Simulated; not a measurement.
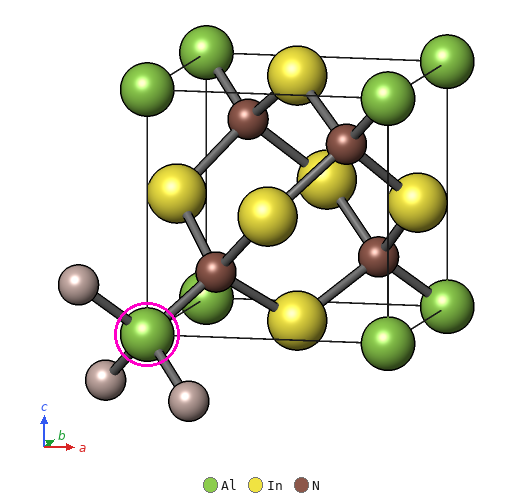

Ball-and-stick representation of a periodic structure, projected slightly off an axis. One conventional unit cell is outlined, and atoms on its boundary appear in each equivalent place. The neighbours of the ringed atom that lie outside the box are added in fainter colours.

The cell is given by a = 4.83 Å, b = 4.83 Å, c = 4.83 Å, α = 90.00°, β = 90.00°, γ = 90.00°.

### Count the atoms and give the formula.

AlIn₃N₄. The cell holds 1 Al, 3 In, 4 N, counting shared atoms by their share.

### Look at the ringed atom: what is it and what does it bond to?

It is the only aluminium atom in the cell, bonded to four N in a tetrahedral arrangement at about 1.9 Å.

### What surrounds each N atom?

Three In and one Al in a distorted tetrahedral arrangement (about 2.2 Å to In, 1.9 Å to Al).

### How far does the bonding extend?

The bonds build a three-dimensional framework.

It goes back to a structure listed in the Materials Project, with elements exchanged, so it need not be a known form of the compound. Relaxation method: DFT r2SCAN, scalar-relativistic, plane waves, PAW.

Cost: the r2SCAN cell relaxation behind this (16 atoms in its input) took 67 s on 2 threads of Arm Neoverse V1, with a peak memory of 1 GiB. The command was `dft run input.yaml --threads 2 --pin off --max-ram 5120MiB --backend cpu --events-out ev --progress --plain --runs-dir out`. The host was shared, so the time is rough. The program was a development build.
